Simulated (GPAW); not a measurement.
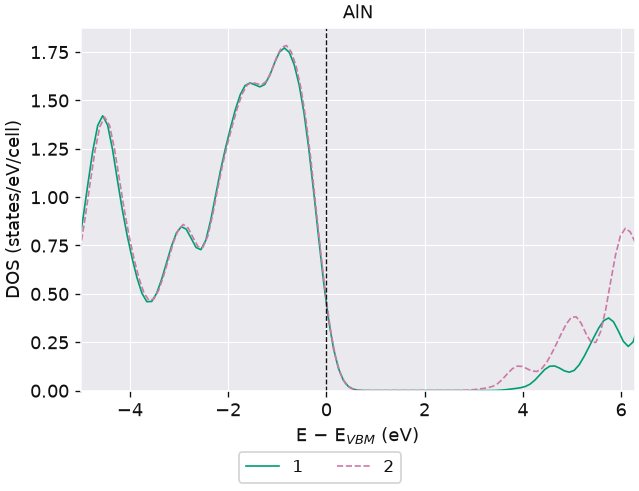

Total densities of states of zincblende AlN, space group F-43m, 2 atoms in the primitive cell (cubic a = 4.368 Å), by two methods on the same cell. The DOS curves are built from the levels of the k mesh with Gaussians 0.55 eV wide, which also blur the band edges; ripples of that width can come from the mesh. Each is counted from its own valence-band top.

### Which curve is which? The methods: C09-vdW, r4SCAN.

1 is r4SCAN; 2 is C09-vdW. r4SCAN gives a gap of 3.96 eV and C09-vdW gives a gap of 3.28 eV.

Settings. r4SCAN: GPAW PAW data sets (gpaw-data 1.2.1), no spin polarisation, no spin-orbit coupling, 10×10×10 k mesh, 800 eV cutoff, Fermi-Dirac smearing of 0.05 eV (GPAW). C09-vdW: GPAW PAW data sets (gpaw-data 1.2.1), no spin polarisation, no spin-orbit coupling, 10×10×10 k mesh, 800 eV cutoff, Fermi-Dirac smearing of 0.05 eV (GPAW).

Gaps are the smallest over all k points computed. The PAW data sets were made with another functional. LDA, GGA and most meta-GGA functionals understate gaps. The usual form of AlN is wurtzite.

Wall time of the runs with 2 atoms in the input: C09-vdW band structure, 22 s on one thread of Arm Neoverse V2; r4SCAN band structure, 26 s on one thread of AMD EPYC 9R45 (Zen 5). The times give a sense of scale, and aren't a controlled comparison. The hosts were shared with other jobs, which can slow a run.
